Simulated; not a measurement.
## Band-structure calculation, with input and output: BaMg$_{2}$P$_{2}$

- system: BaMg$_{2}$P$_{2}$ (P-3m1, 5 atoms in the cell)
- method: DFT HSE06, scalar-relativistic, plane waves, PAW, no spin polarisation (unnamed code)

The structure derives from a Materials Project entry.

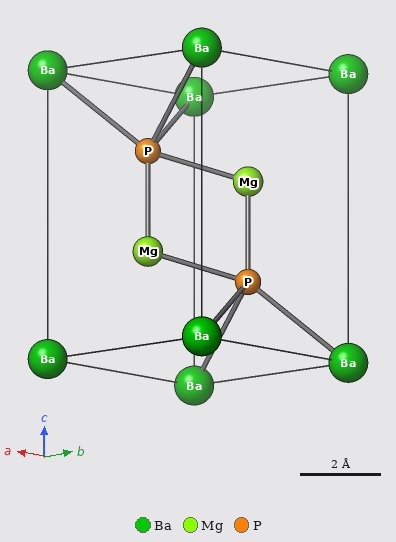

*The structure as given in the input (ball-and-stick view of the cell of the calculation, seen at an oblique angle).*

Near neighbours in the crystal (not all of them lie inside the picture): Ba has 6 P at 3.28 Å; Mg has 4 P at 2.64 Å; P has 3 Ba at 3.28 Å and 4 Mg at 2.64 Å.

Key numbers:

```json
{"quantity": "outcome", "value": "converged"}
{"quantity": "space group (tolerance 0.01 Å)", "value": "P-3m1 (164)"}
{"quantity": "electrons treated", "value": "40"}
{"quantity": "free energy", "value": "−11320.0821 eV"}
{"quantity": "Fermi energy", "value": "6.636 eV"}
{"quantity": "gap on the k-point mesh", "value": "1.81 eV"}
{"quantity": "gap on the band path", "value": "1.81 eV"}
{"quantity": "pressure", "value": "−0.67 GPa"}
{"quantity": "largest force (length of the vector)", "value": "0.071 eV/Å"}
{"quantity": "hardware", "value": "2 threads of AMD EPYC (Zen 5), 16 GiB of memory available, shared host"}
{"quantity": "wall time", "value": "4.9 min (CPU time 9.4 min)"}
{"quantity": "peak memory", "value": "3.8 GiB"}
```

The program warns: the exchange loop's threshold is looser than advised for the stress; the SCF threshold is looser than advised for the printed stress.

Input file:
```yaml
crystal:
  lattice:
    - [4.3830023499, 0.0, 0.0]
    - [-2.1915011749, 3.7957913799, 0.0]
    - [0.0, 0.0, 7.5967340593]
  atoms:
    - { symbol: Ba, position: [0.0, 0.0, 0.0] }
    - { symbol: Mg, position: [0.6666666667, 0.3333333333, 0.3768696168] }
    - { symbol: Mg, position: [0.3333333333, 0.6666666667, 0.6231303832] }
    - { symbol: P, position: [0.6666666667, 0.3333333333, 0.724320779] }
    - { symbol: P, position: [0.3333333333, 0.6666666667, 0.275679221] }
basis:
  ecutwfc: 420
kpoints:
  mp_grid: { grid: [6, 6, 4] }
  band_path:
    path:
      - [[0.0, 0.0, 0.0], [0.5, 0.0, 0.0], [0.33333333, 0.33333333, 0.0], [0.0, 0.0, 0.0], [0.0, 0.0, 0.5], [0.5, 0.0, 0.5], [0.33333333, 0.33333333, 0.5], [0.0, 0.0, 0.5]]
      - [[0.5, 0.0, 0.5], [0.5, 0.0, 0.0]]
      - [[0.33333333, 0.33333333, 0.5], [0.33333333, 0.33333333, 0.0]]
    npoints: 4
hamiltonian:
  xc: hse06
scf:
  occupations: { method: gaussian, width: 0.02 }
output:
  forces: true
  stress: true
  eigenvalues: true
  populations: true
  dos: { projected: true, de: 0.02 }
  bader: false
  write_density: true
  write_potential: true
  elf: true
  volumetric_format: npy
```

Launched with:
```bash
dft run input.yaml --threads 2 --pin off --max-ram 5120MiB --backend cpu --events-out ev --progress --plain --runs-dir out
```

Output:
```
Warning: output.stress: scf.convergence.dr2_threshold = 1e-7 eV (the SCF's general default) is looser than the 5e-10 eV advised for a printed stress (1e-10 eV for each atom of the cell: 5). What an SCF threshold leaves in a stress goes as its square root, and in the free energy as the threshold itself, and one threshold admits the most on a small cell: of the crystals measured, under no hybrid functional and no lock of the moments, on runs that ended without the residual-converged pass, on stresses that held no estimate of that error, the worst erred by over 100 MPa in a component at 1e-7 eV an atom and by under 5 at 1e-10. Set scf.convergence.dr2_threshold to 5e-10 eV or tighter. The threshold is an SCF's pass mark: one that does not reach it within its budget of iterations ends unconverged, or closes short of it on a stop that the run arms, and scf.convergence.dr2_threshold's page says what that costs each kind of run
Warning: output.stress: scf.exx.energy_threshold = 1e-6 eV is looser than the 5e-8 eV advised for a stress under a hybrid functional (1e-8 eV for each atom of the cell: 5). Every SCF of the exchange loop can meet its threshold on dr2 while the loop round them stops early: no threshold on dr2 bounds what that leaves in the stress. Set scf.exx.energy_threshold to 5e-8 eV or tighter. The threshold is the loop's pass mark: a loop that does not reach it within its budget of cycles ends unconverged, and scf.exx.energy_threshold's page has the law
Engine: dft, x86_64-unknown-linux-gnu
Pseudopotentials: kind: paw
Pseudopotential: Ba, paw, valence charge 10, recommended cutoff 420 eV (normal), Ba.paw
Pseudopotential: Mg, paw, valence charge 10, recommended cutoff 420 eV (normal), Mg.paw
Pseudopotential: P, paw, valence charge 5, recommended cutoff 420 eV (normal), P.paw
Functional definition: HSE06
  parameter a = 0.25
  parameter omega = 0.11/bohr
  exchange = pbe_x - a*pbe_x_sr(omega) + a*exact_x_sr(omega)
  correlation = pbe_c
Crystal: 5 atoms, lattice volume = 126.387 Å³
Basis set: ecut = 420 eV, 2503 PW (Γ), exchange–correlation on 60×60×108 points (8 copies of the dense FFT grid, shifted against one another)
Bands: 25, of which v1, the nominal top of the filled ones, is band 20 counted from 1 (19 counted from 0)
Symmetry: 12 space group operations
Space group: P-3m1 (ITA 164), of the structure as read, at distance tolerance 5.0e-5 Å
k-points: 24 of 144
Non-local potential: Ba, projectors of the file, l = 0: 3, l = 1: 2, l = 2: 2, l = 3: 2
Non-local potential: Mg, projectors of the file, l = 0: 3, l = 1: 2, l = 2: 1
Non-local potential: P, projectors of the file, l = 0: 2, l = 1: 2, l = 2: 2
PAW form: soft (Blöchl's): semilocal exchange-correlation on the pseudo side does not see the compensation charge
PAW frozen core: Ba, regenerated for the run's functional, and the local potential with it (the file was generated under x = pbe(κ = 0.804, μ = 0.2195149727645171), c = pbe(β = 0.06672455060314922))
PAW frozen core: Mg, regenerated for the run's functional, and the local potential with it (the file was generated under x = pbe(κ = 0.804, μ = 0.2195149727645171), c = pbe(β = 0.06672455060314922))
PAW frozen core: P, regenerated for the run's functional, and the local potential with it (the file was generated under x = pbe(κ = 0.804, μ = 0.2195149727645171), c = pbe(β = 0.06672455060314922))
PAW one-centre angular grid: Ba, 194 points (default); XC on 64 Gauss nodes
PAW one-centre angular grid: Mg, 110 points (default); XC on 96 Gauss nodes
PAW one-centre angular grid: P, 110 points (default); XC on 64 Gauss nodes
Initial density: superposition of atomic densities (neutral atoms: chi_scale 0, normalization atom), corrected by the library's trained network
Initial wavefunctions: pseudopotential atomic-orbital guess
Functional: x = pbe(κ = 0.804, μ = 0.2195149727645171), c = pbe(β = 0.06672455060314922), warm-up for x = pbe(κ = 0.804, μ = 0.2195149727645171) + 0.25 (exact − pbe) at short range (hse, ω = 0.20786987370883472 Å⁻¹), c = pbe(β = 0.06672455060314922); HSE06 as pw.x's `hse` composes it (authors' and Libxc's form: `xc: wpbeh`)
SCF iter   1: F=—  HF=-11313.340112 eV  |F-HF|=—  |Δ(HF+E_count)|=         —  Δρ=1.72e-3  dr2=7.66e-3  ethr=1.77e-3  ⟨swp⟩=15.2  Hψ=3388  notcnv=1
preconditioner: auto → none  [insulator: Δε(μ)=1.165 eV  Ē_g=9.283 eV  σ=0.020 eV  W_gap=1.00  n_scr=22 (ndim 8)  ℏωp=15.5 eV  f_vac=0.004  D(μ)=0.00/eV (n_scr^D=0)]
SCF iter   2: F=—  HF=-11313.339739 eV  |F-HF|=—  |Δ(HF+E_count)|=   3.73e-4  Δρ=6.78e-4  dr2=9.07e-4  ethr=1.91e-5  ⟨swp⟩=6.8  Hψ=2002  notcnv=0  defer=14
SCF iter   3: F=—  HF=-11313.339765 eV  |F-HF|=—  |Δ(HF+E_count)|=   2.58e-5  Δρ=3.57e-4  dr2=4.14e-4  ethr=2.27e-6  ⟨swp⟩=4.6  Hψ=1593  notcnv=0  defer=3
SCF iter   4: F=-11313.339736 eV  HF=-11313.339771 eV  |F-HF|=3.55e-5  |Δ(HF+E_count)|=   6.42e-6  Δρ=1.88e-4  dr2=1.02e-4  ethr=1.03e-6  ⟨swp⟩=3.8  Hψ=1287  notcnv=0  defer=3
SCF 1 stopped early in 4 iterations: F = -11313.339736 eV  dr2 = 1.02e-4
  greatest PAW one-centre occupation: 1.000 electrons in one spin orbital (limit 2), on the Mg atom at site 2 (counted from 0), in its partial waves of l = 0
Initial density: handed on by an earlier stage of this run
Initial wavefunctions: those handed on with the density
Functional: x = pbe(κ = 0.804, μ = 0.2195149727645171) + 0.25 (exact − pbe) at short range (hse, ω = 0.20786987370883472 Å⁻¹), c = pbe(β = 0.06672455060314922); HSE06 as pw.x's `hse` composes it (authors' and Libxc's form: `xc: wpbeh`)
Exchange kernel: α = 0.2500, screened, ω = 0.2079 Å⁻¹, Wigner–Seitz truncation, v(0) = 1046.8962 eV·Å³, q-mesh 6×6×4, nearest image of the exchange supercell L = 26.30 Å, pair-density grid 18×18×30, without the augmentation charges, whose exchange is taken in its separable form by FFT convolution over the k-point mesh (sized by the pseudopotential files, 27×27×54 at the most), smooth part of the exact exchange by density-matrix convolution
Frozen-core exchange: fock
SCF iter   1: F=—  HF=-11320.081062 eV  |F-HF|=—  |Δ(HF+E_count)|=         —  Δρ=3.06e-3  dr2=1.39e-2  ethr=2.55e-6  ⟨swp⟩=10.3  Hψ=3174  notcnv=0
preconditioner: auto → none  [insulator: Δε(μ)=1.823 eV  Ē_g=10.601 eV  σ=0.020 eV  W_gap=1.00  n_scr=22 (ndim 8)  ℏωp=15.5 eV  f_vac=0.003  D(μ)=0.00/eV (n_scr^D=0)]
SCF iter   2: F=—  HF=-11320.076041 eV  |F-HF|=—  |Δ(HF+E_count)|=   5.02e-3  Δρ=1.28e-3  dr2=6.67e-3  ethr=2.55e-6  ⟨swp⟩=5.0  Hψ=2126  notcnv=0
SCF iter   3: F=—  HF=-11320.075084 eV  |F-HF|=—  |Δ(HF+E_count)|=   9.56e-4  Δρ=6.77e-4  dr2=2.62e-3  ethr=2.55e-6  ⟨swp⟩=4.9  Hψ=1787  notcnv=0
SCF iter   4: F=—  HF=-11320.082276 eV  |F-HF|=—  |Δ(HF+E_count)|=   7.19e-3  Δρ=5.80e-4  dr2=8.29e-4  ethr=2.55e-6  ⟨swp⟩=4.5  Hψ=1943  notcnv=0
iter 5 solved again at ethr=1.55e-7 eV; its pass at ethr=1.99e-6 eV (dr2=6.19e-5 eV) is discarded
SCF iter   5: F=—  HF=-11320.082054 eV  |F-HF|=—  |Δ(HF+E_count)|=   2.22e-4  Δρ=1.88e-4  dr2=8.51e-5  ethr=1.55e-7  ⟨swp⟩=3.4  Hψ=2340  notcnv=0
SCF iter   6: F=—  HF=-11320.082231 eV  |F-HF|=—  |Δ(HF+E_count)|=   1.77e-4  Δρ=1.02e-4  dr2=4.87e-5  ethr=1.51e-7  ⟨swp⟩=4.2  Hψ=1465  notcnv=0
SCF iter   7: F=-11320.082220 eV  HF=-11320.082220 eV  |F-HF|=3.81e-8  |Δ(HF+E_count)|=   1.16e-5  Δρ=1.39e-5  dr2=1.39e-6  ethr=1.16e-7  ⟨swp⟩=3.2  Hψ=1224  notcnv=0
SCF 2 stopped early in 7 iterations: F = -11320.082220 eV  dr2 = 1.39e-6
  Residual-converged pass: ⟨swp⟩=5.0  Hψ=2104  notcnv=0  max |occ|·‖R‖ = 6.7e-6 eV (tolerance 6.7e-6 eV)  dr2=1.21e-6  dr2_onsite=1.05e-8  max |Δocc| = 0.0e0
hybrid outer 1: dexx = +8.514e-3 eV, tail = 4.21e-5 eV
Exchange kernel: α = 0.2500, screened, ω = 0.2079 Å⁻¹, Wigner–Seitz truncation, v(0) = 1046.8962 eV·Å³, q-mesh 6×6×4, nearest image of the exchange supercell L = 26.30 Å, pair-density grid 18×18×30, without the augmentation charges, whose exchange is taken in its separable form by FFT convolution over the k-point mesh (sized by the pseudopotential files, 27×27×54 at the most), smooth part of the exact exchange by density-matrix convolution
Frozen-core exchange: fock
SCF iter   1: F=—  HF=-11320.082110 eV  |F-HF|=—  |Δ(HF+E_count)|=         —  Δρ=2.76e-5  dr2=3.03e-6  ethr=5.26e-7  ⟨swp⟩=6.3  Hψ=1525  notcnv=0
preconditioner: auto → none  [insulator: Δε(μ)=1.814 eV  Ē_g=10.618 eV  σ=0.020 eV  W_gap=1.00  n_scr=22 (ndim 8)  ℏωp=15.5 eV  f_vac=0.004  D(μ)=0.00/eV (n_scr^D=0)]
SCF iter   2: F=—  HF=-11320.082110 eV  |F-HF|=—  |Δ(HF+E_count)|=   3.14e-7  Δρ=9.36e-6  dr2=2.14e-7  ethr=5.97e-9  ⟨swp⟩=4.1  Hψ=1631  notcnv=0
SCF iter   3: F=—  HF=-11320.082110 eV  |F-HF|=—  |Δ(HF+E_count)|=   2.45e-7  Δρ=3.73e-6  dr2=2.84e-8  ethr=4.21e-10  ⟨swp⟩=4.3  Hψ=1754  notcnv=0  defer=1
SCF iter   4: F=—  HF=-11320.082110 eV  |F-HF|=—  |Δ(HF+E_count)|=   7.72e-9  Δρ=7.64e-7  dr2=5.31e-9  ethr=5.42e-11  ⟨swp⟩=3.7  Hψ=1578  notcnv=0
SCF iter   5: F=-11320.082110 eV  HF=-11320.082110 eV  |F-HF|=3.11e-9  |Δ(HF+E_count)|=   7.47e-9  Δρ=6.59e-7  dr2=3.45e-9  ethr=9.33e-12  ⟨swp⟩=4.9  Hψ=1509  notcnv=0  defer=14
SCF 3 converged in 5 iterations: F = -11320.082110 eV  dr2 = 3.45e-9
  Residual-converged pass: ⟨swp⟩=3.9  Hψ=1685  notcnv=0  max |occ|·‖R‖ = 6.8e-7 eV (tolerance 7.0e-7 eV)  dr2=3.43e-9  dr2_onsite=2.15e-11  max |Δocc| = 0.0e0
```

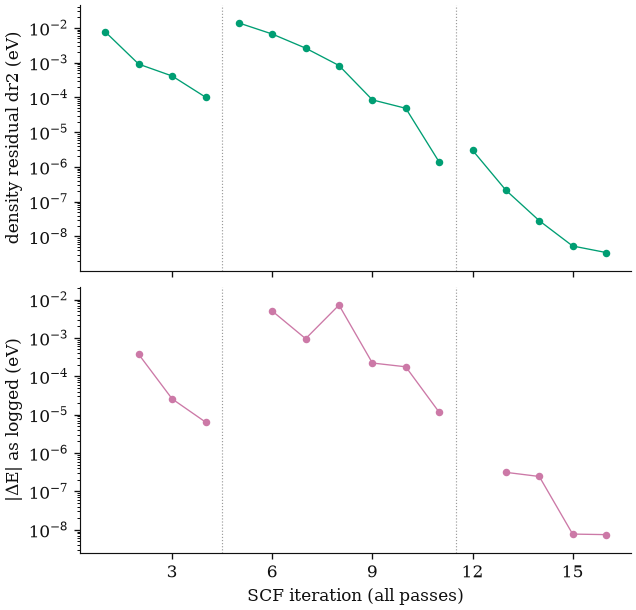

*Convergence of the self-consistent field: density residual dr2 and size of the energy change against the SCF iteration. The run starts with a semilocal functional; after that each stretch between dotted lines is one SCF of the hybrid functional between two exact rebuilds of the exchange operator by the outer loop. Early passes are stopped at a loose threshold.*

The passes take 4, 7 and 5 iterations.

```
hybrid outer 2: dexx = +3.050e-7 eV, tail = 2.56e-8 eV, Δε = 2.68e-3 eV (about 1.13e-4 eV left of the loop's levels), ΔF = 5.54e-3 eV/Å (tail 9.61e-4)
NSCF: frozen V_eff on 39 k-points
hybrid SCF converged: 2 outer / 12 inner (+4 warm-up), last move |dexx| = 3.05e-7 eV, tail = 2.56e-8 eV
Stability not checked: this state was not tested for a lower state beside it, because the functional holds exact exchange (a hybrid, or Hartree-Fock), whose exchange loop this test does not read (fock_operator; see scf.lower_state_search)
Free energy (F): -11320.082110 eV
Frozen-core exchange: fock
Harris-Foulkes:  -11320.082110 eV  (|F-HF|=3.11e-9)
Internal energy: -11320.082110 eV  (E = F + TS)
E sigma→0 (E₀):  -11320.082110 eV
Fermi energy:    6.636159 eV
--- Per-component energies (eV) ---
  E_band       = -826.228833
  E_kinetic    = 460.240691
  E_local      = -3956.931056  (includes V_loc(G=0)·N_el)
  E_nonlocal   = 313.040251
  E_hartree    = 1445.037207
  E_xc         = -284.254359
  E_vxc        = -269.912863  (∫ρ·V_xc dr)
  E_exx        = -137.509709  (= α·E_x^exact, valence–valence)
  E_paw        = -6883.625347  (= ΣΔE_a)
  E_vpaw       = 12.279879  (= ΣTr[D̂ρ^β])
  E_aug_tail   = -0.000003  (compensation charges beyond the density's cutoff)
  E_ewald      = -2275.710491
  E_core_change = -0.369294  (= ΣΔE_core)
  E_smearing   = -0.000000  (= −TS)
  E_closure    = 0.000001  (closes the sum)
  Σ components = -11320.082110   (vs F -11320.082110, Δ=0.00e0)
--- Forces (eV/Å), atoms counted from 1 ---
  atom   1  Ba    -0.00000000    -0.00000000     0.00000000
  atom   2  Mg    -0.00000000     0.00000000     0.01817395
  atom   3  Mg     0.00000000    -0.00000000    -0.01817395
  atom   4  P     -0.00000000     0.00000000    -0.07093819
  atom   5  P      0.00000000    -0.00000000     0.07093819
  max |Σ_I F_I| component: 9.25e-18 eV/Å
--- Stress (GPa, compression-positive) ---
       -0.676869       0.000000      -0.000000
        0.000000      -0.676869      -0.000000
       -0.000000      -0.000000      -0.668993
  P = ⅓ Tr σ = -0.6742 GPa (-6.742 kbar)
--- Band table (eV; the first three rows and the last of 24) ---
  k-point 0: bands = ["-74.2997", "-74.2978", "-39.2030", "-39.1948", "-39.1899", "-39.1899", "-39.1822", "-39.1822", "-23.1846", "-7.7371", "-7.2022", "-7.2022", "-4.8655", "-3.4457", "2.1958", "4.8616", "4.8616", "5.6806", "5.7290", "5.7290", "8.4079", "9.1040", "9.2509", "10.0854", "10.0854"]
  k-point 1: bands = ["-74.2997", "-74.2978", "-39.2030", "-39.1948", "-39.1899", "-39.1899", "-39.1822", "-39.1822", "-23.1845", "-7.7559", "-7.2022", "-7.2022", "-4.6754", "-3.6798", "2.5452", "4.9479", "4.9616", "4.9616", "5.5655", "5.5655", "8.8074", "9.2873", "9.6126", "9.9217", "9.9217"]
  k-point 2: bands = ["-74.2997", "-74.2978", "-39.2030", "-39.1948", "-39.1899", "-39.1899", "-39.1822", "-39.1822", "-23.1845", "-7.7741", "-7.2021", "-7.2021", "-4.2537", "-4.1428", "3.1287", "4.1125", "5.2104", "5.2104", "5.2572", "5.2572", "8.7543", "9.6317", "9.7976", "9.7976", "10.4438"]
  k-point 23: bands = ["-74.2988", "-74.2988", "-39.2011", "-39.2011", "-39.1918", "-39.1844", "-39.1844", "-39.1814", "-23.1343", "-7.6679", "-7.6679", "-7.3769", "-3.6715", "-3.6715", "2.6797", "2.6797", "3.4266", "3.8756", "4.4439", "4.4439", "9.2673", "9.2673", "10.6779", "11.2544", "12.3632"]
--- Löwdin populations: 5 sites ---
  site symbol       q [e]
     0     Ba      8.4372
     1     Mg      8.6748
     2     Mg      8.6748
     3      P      6.7925
     4      P      6.7925
  spilling = 0.015708 (of n_electrons = 40.000000)
```

File populations.tsv:
```
# site	symbol	l	j	q
# orbitals = lowdin
# n_electrons = 40.000000
# spilling = 0.015708
0	Ba	0_5S	-	1.968281
0	Ba	0_6S	-	0.490297
0	Ba	1_5P	-	5.978591
1	Mg	0_2S	-	1.996532
1	Mg	0_3S	-	0.678491
1	Mg	1_2P	-	5.999754
2	Mg	0_2S	-	1.996532
2	Mg	0_3S	-	0.678491
2	Mg	1_2P	-	5.999754
3	P	0_3S	-	1.759971
3	P	1_3P	-	5.032512
4	P	0_3S	-	1.759971
4	P	1_3P	-	5.032512
```

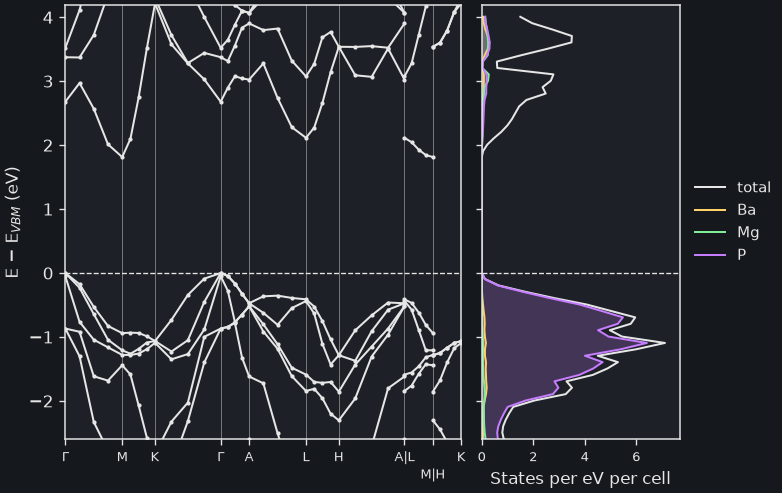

*Band structure along Γ–M–K–Γ–A–L–H–A|L–M|H–K and density of states (projected on Löwdin-orthogonalised atomic shells), with energies from the valence-band top.*

There is a gap of 1.81 eV on this path, indirect, from Γ to M.

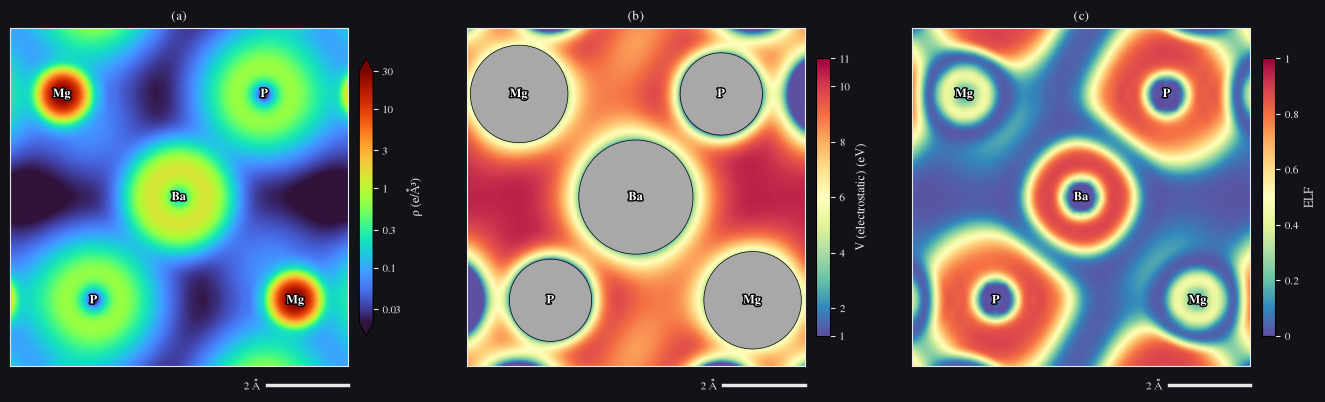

*(a) valence pseudo-density; (b) electrostatic potential energy of an electron; (c) electron localisation function on the (110) plane of the conventional cell. Grey discs, where drawn, cover atomic cores.*

The plane passes through Ba, Mg and P nuclei. Ba–P (3.28 Å): ρ is about 0.14 e/Å³ halfway; the ELF peaks at about 0.85 in the valence shell of P, 0.9 Å from its nucleus, and drops to about 0.15 between the two atoms, which marks a largely ionic contact. Away from the nuclei the density in this plane falls to 0.01 e/Å³ at its lowest. The strong features right at Ba lie inside the PAW spheres (semicore, d or f shells) and say nothing about bonding. Outside the cores the potential energy rises away from the atoms and is highest about 2.5 Å from the nearest atoms; outside the discs it spans about 9 eV, and its zero is arbitrary. The plotted fields are those of the smooth pseudo-waves, so they aren't physical inside the PAW spheres.

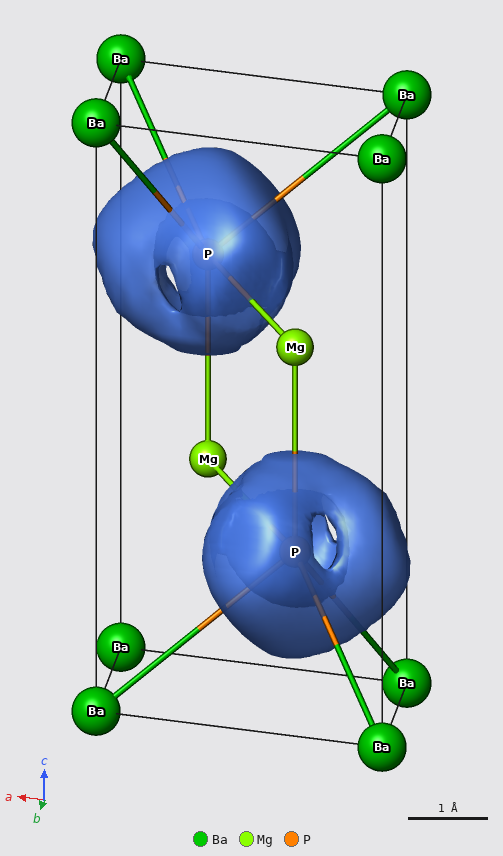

*Isosurface of the electron localisation function at 0.8 (blue), seen at an oblique angle. Only the valence region is drawn (cores and ρ < 0.01 e/Å³ removed). Sticks mark near contacts. The outline is the cell set on symmetry axes.*

Values along some short contacts: Mg–P (2.64 Å): the ELF is about 0.80 at the midpoint.
